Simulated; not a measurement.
CoO: geometry relaxation (part 3 of 3)

Continued. System: CoO (slab, 8 atoms in the cell). Method: DFT PBEsol, scalar-relativistic, plane waves, PAW, spin-polarised; cutoff 420 eV, 10×10×1 k-mesh, Gaussian smearing of 0.1 eV, collinear spins. The structure derives from an entry of the Crystallography Open Database. The input holds or restrains some coordinates. It belongs to a series of runs on one base structure; here: clean slab, lower half held.

Geometry of the input (Å; fractional positions):
```
2.9465  0.0000  0.0000
0.0000  2.9465  0.0000
0.0000  0.0000  23.2504
Co 0.5000  0.5000  0.3656
O  0.0000  0.0000  0.3656
Co 0.0000  0.0000  0.4552
O  0.5000  0.5000  0.4552
Co 0.5000  0.5000  0.5448
O  0.0000  0.0000  0.5448
Co 0.0000  0.0000  0.6344
O  0.5000  0.5000  0.6344
```

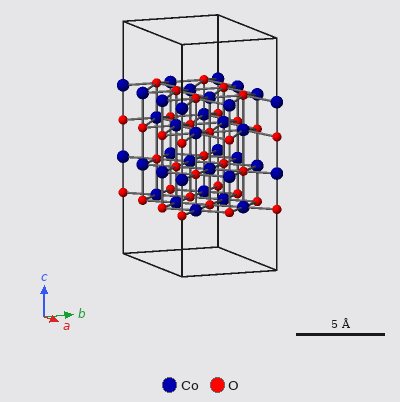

*The geometry at step 4 of the log (ball-and-stick view of the 3 × 2 repeat of the cell, with the vacuum cut short, seen slightly off an axis).*

**The program's output, continued**
```
relax step   7: F+E_penalty+E_count = -22608.41469362 eV  Δ(F+E_penalty+E_count) = -2.642e-7 eV  max|allowed force component| = 2.358e-2 eV/Å  Δτ_max = 0.0000 Å  (2 SCF iters, accepted)
WARN: The output density's exchange-correlation potential varies sharply where the density is thin. Do not read a vacuum level from v_tot or v_xc, or from such a field of the output density. On a cell that repeats whose density bears no net charge and no dipole along the vacuum's axis use v_es (v_loc + v_h of the components); under efield.dipole_correction with no amplitude use v_es + v_field, which holds any external_charges[].barrier, or the levels of the report's work_function block, which leave it out; under a non-zero efield.amplitude the vacuum is tilted and has no level; on a cell that repeats and bears such a dipole with no correction it is tilted too, and efield.dipole_correction with no amplitude gives each side of its ramp a level where efield: is served; in a cell that repeats whose density bears a net charge (total_charge, or a fill off its count) it is curved and has none; of a slab under crystal.periodic whose density bears no net charge use v_es, which has a level on each side, short of where the two are joined; of another it falls or rises all the way out and has none; of a slab beside external_charges read slab_vacuum_level instead, which it has where they leave it neutral. The grid or the basis barely resolves most such structure, and the values can differ between equally converged runs; as a rule a tighter scf.convergence.dr2_threshold does not remove it. Where the density itself ripples (under the LDA too) a higher basis.ecutwfc lessens it. The files hold the spikes' plane waves up to the density's cutoff. Files: v_tot_of_output_density and the like, and their columns of v_z.tsv (output.write_potential); v_xc_of_output_density and the like, and their columns of v_comp_z.tsv (output.write_potential_components). Measured: with its Gaussian average of σ = 0.25 Å subtracted twice, the exchange-correlation potential is over 0.1 eV at 3254 of the grid points where the equally averaged density (valence and model cores) is under 1e-3 e/Å³, and 1.12 eV at the most among them, at an averaged density of 1.2e-7 e/Å³. The input density's (outcome.potential() and, of a run that writes arrays, v_tot and v_xc) is over 0.1 eV, so measured, at 308 points of its own thin density, 1.30 eV at the most. See output.write_potential in the manual, Limitations
WARN: an SCF from ferrimagnetic starting moments (-2.57, 0.32, -2.57, 0.32, 2.57, 0.32, 2.57, 0.32 Bohr magnetons, atom by atom) was not made, by what the run has read of turns of its moments that order reads lower: the deck asks for what bars it, or types moments that do (magnetization.spin_polarized, in the input reference, names some of the keys), or the run goes by scf.lower_state_search: light, the default, which as a rule tries one only behind a close that has lost an order of both signs, or on which an open d or half-filled 4f shell of a PAW file has lost a moment that was set nearer to Hund's than to what is left; or, under a Hubbard U, one that names an f shell that the input leaves bare beside given moments, or a larger moment for a shell of low spin that is given one. standard, with a start from the atoms, tries one behind each close (in a relaxation, ahead of its steps or at their end). To set out from that order, type those moments (crystal.atoms[].spin; where shells were raised to Hund's moment, beside crystal.symmetry.detect: false) under scf.lower_state_search: light. The bands of the close that named these starting moments, or of the one ahead of a search that led to it (under cold or Methfessel-Paxton smearing those of the Gaussian ahead of it) read a cost of -175.39 meV for the turn to them, carried on from a small turn (-175.39 by the pairs of d shells alone)
SCF converged after 2 iterations
Stability not checked: this state was not tested for a lower state beside it, because the mixer in use, unlike msr1, does not test its closes by its own steps (another_mixer; see scf.mixing.algorithm and scf.lower_state_search)
Magnetization: 11.6076 μB (51.8038 up, 40.1962 down)
Absolute magnetization: 11.6946 μB (∫|ρ↑−ρ↓|, with the PAW one-centre terms)
Spin contamination: 0.0364 ħ² per cell (⟨S²⟩ above its minimum at these occupations)
Per-site moments (μB) at R_I (Å): [(2.3316007300780153, 0.8594256615541132), (0.2870265177251834, 0.8594256615541132), (2.4876894382742547, 0.8559207058433499), (0.3655045261842032, 0.8594256615541132), (2.4248742252058726, 0.8335011614098841), (0.3764008128122883, 0.8395926250767448), (2.3639039118357097, 0.8395926250767448), (0.32765343914172856, 0.8335011614098841)]
Free energy (F): -22608.414694 eV
Harris-Foulkes:  -22608.414694 eV  (|F-HF|=1.00e-7)
Internal energy: -22608.343483 eV  (E = F + TS)
E sigma→0 (E₀):  -22608.379088 eV
Entropy (-TS):   -0.071210 eV (-8.901 meV/atom)
Fermi energy:    2.711785 eV
Dipole field:    D = -0.019134 V/Å  (p = -0.021343 e·Å, saw-weighted, corrected)
Work function:   Φ+ = 4.4041 eV   Φ− = 3.9592 eV
Levels:          The Fermi level and band energies are counted from a zero that moves with the ramp; work functions are not
--- Per-component energies (eV) ---
  E_band       = -2252.403193
  E_kinetic    = 2469.914929
  E_local      = -156467.206929  (includes V_loc(G=0)·N_el)
  E_nonlocal   = 2061.885852
  E_hartree    = 76479.527671
  E_xc         = -904.878431
  E_vxc        = -1168.857056  (∫ρ·V_xc dr)
  E_paw        = -6552.963252  (= ΣΔE_a)
  E_vpaw       = -2107.258489  (= ΣTr[D̂ρ^β])
  E_aug_tail   = 0.009736  (compensation charges beyond the density's cutoff)
  E_efield     = 0.000204  (sawtooth field / dipole correction)
  E_vefield    = 0.077123  (∫n·V_field dr)
  E_ewald      = 60304.471908
  E_core_change = 0.894829  (= ΣΔE_core)
  E_smearing   = -0.071210  (= −TS)
  E_closure    = 0.000000  (closes the sum)
  Σ components = -22608.414694   (vs F -22608.414694, Δ=0.00e0)
--- Forces (eV/Å), atoms counted from 1 ---
  atom   1  Co     0.00000000     0.00000000     0.59966003
  atom   2  O     -0.00000000     0.00000000    -0.37957672
  atom   3  Co     0.00000000     0.00000000    -0.24505205
  atom   4  O      0.00000000     0.00000000     0.01425592
  atom   5  Co    -0.00000000     0.00000000     0.00512210
  atom   6  O      0.00000000     0.00000000     0.01713050
  atom   7  Co     0.00000000     0.00000000     0.01196994
  atom   8  O      0.00000000     0.00000000    -0.02358120
  max |Σ_I F_I| component: 7.15e-5 eV/Å
--- Band table (eV; the first three rows and the last of 42) ---
  k-point 0 ↑: bands = ["-93.9588", "-93.9251", "-93.9056", "-93.7864", "-57.4689", "-57.4209", "-57.4209", "-57.4172", "-57.2912", "-57.2912", "-57.2853", "-57.2853", "-57.2617", "-57.2617", "-57.2561", "-57.0274", "-17.8431", "-17.2346", "-16.7730", "-16.4990", "-4.7929", "-3.7964", "-3.0012", "-2.0883", "-2.0883", "-1.8627", "-1.6649", "-1.6649", "-1.4611", "-1.4060", "-1.4060", "-1.2755", "-0.9034", "-0.9034", "-0.8310", "-0.6075", "-0.5093", "-0.4771", "-0.4431", "-0.3850", "-0.3850", "-0.2774", "-0.1550", "0.2942", "0.2942", "0.4266", "0.7066", "0.7066", "0.8479", "1.0515", "1.0515", "1.4856", "3.6050", "4.2289", "6.0456", "6.7990", "7.1040", "7.9811", "8.1587", "8.9497", "9.9544", "10.8892", "11.9633"]
  k-point 1 ↑: bands = ["-93.9586", "-93.9248", "-93.9056", "-93.7862", "-57.4681", "-57.4234", "-57.4206", "-57.4182", "-57.2928", "-57.2903", "-57.2881", "-57.2850", "-57.2647", "-57.2620", "-57.2554", "-57.0272", "-17.7716", "-17.1705", "-16.7257", "-16.4622", "-4.7789", "-3.8718", "-3.0444", "-2.6202", "-2.3862", "-2.3763", "-2.0873", "-2.0447", "-1.8406", "-1.8404", "-1.6678", "-1.5912", "-0.9867", "-0.8768", "-0.5839", "-0.4739", "-0.4038", "-0.3276", "-0.2277", "-0.1492", "-0.0600", "0.1872", "0.2860", "0.3512", "0.5616", "0.6391", "0.7261", "0.8052", "0.9550", "1.1013", "1.1431", "1.6987", "4.0503", "4.5080", "6.2018", "6.9697", "7.2751", "8.1743", "8.3008", "9.1817", "10.1099", "11.0183", "12.0167"]
  k-point 2 ↑: bands = ["-93.9582", "-93.9241", "-93.9055", "-93.7858", "-57.4660", "-57.4300", "-57.4211", "-57.4198", "-57.2971", "-57.2954", "-57.2880", "-57.2843", "-57.2724", "-57.2629", "-57.2540", "-57.0268", "-17.5731", "-16.9951", "-16.6007", "-16.3681", "-4.7907", "-4.2611", "-3.4406", "-3.3697", "-3.0501", "-2.9044", "-2.8533", "-2.6527", "-2.6493", "-2.4671", "-2.3316", "-2.0693", "-0.5402", "-0.4666", "-0.3812", "-0.3799", "-0.2488", "-0.1262", "0.0001", "0.2027", "0.2418", "0.3433", "0.4589", "0.7705", "0.8140", "1.1499", "1.2272", "1.2877", "1.3146", "1.4521", "1.5410", "2.0660", "5.0286", "5.2143", "6.6351", "7.4668", "7.7564", "8.6445", "8.7105", "9.8157", "10.5096", "11.3890", "12.1007"]
  k-point 20 ↓: bands = ["-91.0014", "-90.9436", "-90.9260", "-90.9052", "-54.5813", "-54.4681", "-54.4681", "-54.4675", "-54.4670", "-54.4670", "-54.4430", "-54.4430", "-54.4048", "-54.4048", "-54.3824", "-54.3099", "-16.0823", "-15.6810", "-15.5261", "-15.5180", "-3.9882", "-3.9882", "-3.3963", "-3.3963", "-2.7210", "-2.7210", "-2.5798", "-1.8559", "-1.8559", "-1.8339", "-1.0211", "-0.8984", "0.5565", "0.5565", "1.4638", "1.4638", "2.6085", "2.6085", "2.8454", "2.8603", "2.9262", "2.9449", "2.9521", "3.1018", "3.1992", "3.1992", "3.3995", "3.4296", "3.5631", "3.6503", "4.0168", "4.1010", "8.9704", "8.9761", "10.1535", "10.9422", "12.5592", "12.5592", "13.0226", "13.0226", "13.6281", "13.6281", "13.9923"]
--- Relaxed structure (7 steps of the walk, 7 accepted, 0 SCFs on fresh bases) ---
  F+E_penalty+E_count = -22608.41469362 eV   max|allowed force component| = 2.358e-2 eV/Å
  atoms:
    - { symbol: Co, position: [0.5, 0.5, 0.3655856043] }
    - { symbol: O, position: [0.0, 0.0, 0.3655856043] }
    - { symbol: Co, position: [0.0, 0.0, 0.4551952014000001] }
    - { symbol: O, position: [0.5, 0.5, 0.4551952014000001] }
    - { symbol: Co, position: [0.5, 0.5, 0.554901512299763] }
    - { symbol: O, position: [1.225582060892633e-35, 0.0, 0.5444393478471456] }
    - { symbol: Co, position: [-1.1438765901664577e-34, 0.0, 0.6319810169255495] }
    - { symbol: O, position: [0.5, 0.5, 0.6418080437166389] }
--- Löwdin populations: 8 sites ---
  site symbol       q [e]    m [muB]
     0     Co     15.9451     2.4191
     1      O      6.9246     0.3696
     2     Co     15.9018     2.5189
     3      O      6.9357     0.4665
     4     Co     15.9714     2.4815
     5      O      6.9295     0.4868
     6     Co     15.9461     2.4527
     7      O      6.9136     0.4305
  spilling = 0.005784 (of n_electrons = 92.000000)
```

**File populations.tsv**
```
# site	symbol	l	j	q_up	q_dn
# orbitals = lowdin
# n_electrons = 92.000000
# spilling = 0.005784
0	Co	0_3S	-	0.996909	0.997004
0	Co	0_4S	-	0.258474	0.223454
0	Co	1_3P	-	2.999216	2.998526
0	Co	2_3D	-	4.927494	2.544039
1	O	0_2S	-	0.939065	0.902479
1	O	1_2P	-	2.707991	2.375020
2	Co	0_3S	-	0.995970	0.996056
2	Co	0_4S	-	0.254865	0.239704
2	Co	1_3P	-	2.999197	2.998518
2	Co	2_3D	-	4.960311	2.457197
3	O	0_2S	-	0.942479	0.896863
3	O	1_2P	-	2.758614	2.337740
4	Co	0_3S	-	0.995787	0.995847
4	Co	0_4S	-	0.254391	0.239170
4	Co	1_3P	-	2.999057	2.998368
4	Co	2_3D	-	4.977240	2.511580
5	O	0_2S	-	0.939700	0.890579
5	O	1_2P	-	2.768455	2.330802
6	Co	0_3S	-	0.996466	0.996550
6	Co	0_4S	-	0.250132	0.220322
6	Co	1_3P	-	2.999087	2.998395
6	Co	2_3D	-	4.953735	2.531436
7	O	0_2S	-	0.940208	0.904967
7	O	1_2P	-	2.731877	2.336573
```

**Trajectory as extended XYZ (Å, eV, eV/Å), 7 frames, from step=1 to step=7**
```
8
Lattice="2.9465 0.0000 0.0000 0.0000 2.9465 0.0000 0.0000 0.0000 23.2504" Properties=species:S:1:pos:R:3:forces:R:3 step=1 energy=-22608.34021
Co    1.4732    1.4732    8.5000    0.0000   0.0000   0.3832
O     0.0000    0.0000    8.5000    0.0000   0.0000  -0.2696
Co    0.0000    0.0000   10.5835    0.0000   0.0000  -0.2573
O     1.4732    1.4732   10.5835    0.0000   0.0000  -0.1975
Co    1.4732    1.4732   12.6669    0.0000   0.0000   0.2573
O     0.0000    0.0000   12.6669    0.0000   0.0000   0.1975
Co    0.0000    0.0000   14.7504    0.0000   0.0000  -0.3833
O     1.4732    1.4732   14.7504    0.0000   0.0000   0.2696
8
Lattice="2.9465 0.0000 0.0000 0.0000 2.9465 0.0000 0.0000 0.0000 23.2504" Properties=species:S:1:pos:R:3:forces:R:3 step=2 energy=-22608.35279
Co    1.4732    1.4732    8.5000    0.0000   0.0000   0.3945
O     0.0000    0.0000    8.5000    0.0000   0.0000  -0.2716
Co    0.0000    0.0000   10.5835    0.0000   0.0000  -0.2631
O     1.4732    1.4732   10.5835    0.0000   0.0000  -0.1367
Co    1.4732    1.4732   12.6827    0.0000   0.0000   0.2498
O     0.0000    0.0000   12.6731    0.0000   0.0000   0.1543
Co    0.0000    0.0000   14.7442    0.0000   0.0000  -0.3446
O     1.4732    1.4732   14.7721    0.0000   0.0000   0.2171
8
Lattice="2.9465 0.0000 0.0000 0.0000 2.9465 0.0000 0.0000 0.0000 23.2504" Properties=species:S:1:pos:R:3:forces:R:3 step=3 energy=-22608.38460
Co    1.4732    1.4732    8.5000    0.0000   0.0000   0.5007
O     0.0000    0.0000    8.5000    0.0000   0.0000  -0.3173
Co    0.0000    0.0000   10.5835    0.0000   0.0000  -0.3788
O     1.4732    1.4732   10.5835    0.0000   0.0000   0.0802
Co    1.4732    1.4732   12.8024    0.0000   0.0000   0.1824
O     0.0000    0.0000   12.6746    0.0000   0.0000  -0.4923
Co    0.0000    0.0000   14.6091    0.0000   0.0000   0.5717
O     1.4732    1.4732   14.8747    0.0000   0.0000  -0.1465
8
Lattice="2.9465 0.0000 0.0000 0.0000 2.9465 0.0000 0.0000 0.0000 23.2504" Properties=species:S:1:pos:R:3:forces:R:3 step=4 energy=-22608.40203
Co    1.4732    1.4732    8.5000    0.0000   0.0000   0.6370
O     0.0000    0.0000    8.5000    0.0000   0.0000  -0.3838
Co    0.0000    0.0000   10.5835    0.0000   0.0000  -0.0336
O     1.4732    1.4732   10.5835    0.0000   0.0000   0.0255
Co    1.4732    1.4732   12.9940    0.0000   0.0000  -0.1511
O     0.0000    0.0000   12.7178    0.0000   0.0000  -0.1864
Co    0.0000    0.0000   14.7368    0.0000   0.0000   0.1762
O     1.4732    1.4732   15.0041    0.0000   0.0000  -0.0826
8
Lattice="2.9465 0.0000 0.0000 0.0000 2.9465 0.0000 0.0000 0.0000 23.2504" Properties=species:S:1:pos:R:3:forces:R:3 step=5 energy=-22608.41108
Co    1.4732    1.4732    8.5000    0.0000   0.0000   0.5565
O     0.0000    0.0000    8.5000    0.0000   0.0000  -0.3599
Co    0.0000    0.0000   10.5835    0.0000   0.0000  -0.2769
O     1.4732    1.4732   10.5835    0.0000   0.0000   0.0387
Co    1.4732    1.4732   12.8556    0.0000   0.0000   0.1091
O     0.0000    0.0000   12.6624    0.0000   0.0000   0.0239
Co    0.0000    0.0000   14.7049    0.0000   0.0000  -0.1281
O     1.4732    1.4732   14.8911    0.0000   0.0000   0.0368
8
Lattice="2.9465 0.0000 0.0000 0.0000 2.9465 0.0000 0.0000 0.0000 23.2504" Properties=species:S:1:pos:R:3:forces:R:3 step=6 energy=-22608.41469
Co    1.4732    1.4732    8.5000    0.0000   0.0000   0.5996
O     0.0000    0.0000    8.5000    0.0000   0.0000  -0.3796
Co    0.0000    0.0000   10.5835    0.0000   0.0000  -0.2451
O     1.4732    1.4732   10.5835    0.0000   0.0000   0.0143
Co    1.4732    1.4732   12.9017    0.0000   0.0000   0.0051
O     0.0000    0.0000   12.6584    0.0000   0.0000   0.0171
Co    0.0000    0.0000   14.6938    0.0000   0.0000   0.0119
O     1.4732    1.4732   14.9223    0.0000   0.0000  -0.0236
8
Lattice="2.9465 0.0000 0.0000 0.0000 2.9465 0.0000 0.0000 0.0000 23.2504" Properties=species:S:1:pos:R:3:forces:R:3 step=7 energy=-22608.41469
Co    1.4732    1.4732    8.5000    0.0000   0.0000   0.5997
O     0.0000    0.0000    8.5000    0.0000   0.0000  -0.3796
Co    0.0000    0.0000   10.5835    0.0000   0.0000  -0.2451
O     1.4732    1.4732   10.5835    0.0000   0.0000   0.0143
Co    1.4732    1.4732   12.9017    0.0000   0.0000   0.0051
O     0.0000    0.0000   12.6584    0.0000   0.0000   0.0171
Co    0.0000    0.0000   14.6938    0.0000   0.0000   0.0120
O     1.4732    1.4732   14.9223    0.0000   0.0000  -0.0236
```

**Results in brief**

| quantity | value |
| --- | --- |
| outcome | converged under the restraints of the input |
| electrons treated | 92 |
| free energy | −22608.4147 eV |
| work function, top face | 4.40 eV |
| work function, bottom face | 3.96 eV |
| Fermi energy | 2.712 eV |
| gap on the k-point mesh | none (metallic) |
| net moment of the cell | 11.61 μB |
| integrated absolute moment | 11.69 μB |
| final volume | 201.85 Å³ |
| work function (upper face) | 4.40 eV |
| largest force (length of the vector) at the end, held atoms and coordinates included | 0.600 eV/Å |
| hardware | 2 threads of Intel Xeon @ 2.50GHz (Skylake/Cascade Lake), 189 GiB of memory available, shared host |
| wall time | 8.2 min (CPU time 16 min) |
| peak memory | 0.75 GiB |

**Remarks**

The electronic state found may not be the lowest one. The program warns: another magnetic order may lie lower; the exchange-correlation potential is rough where the density is thin.
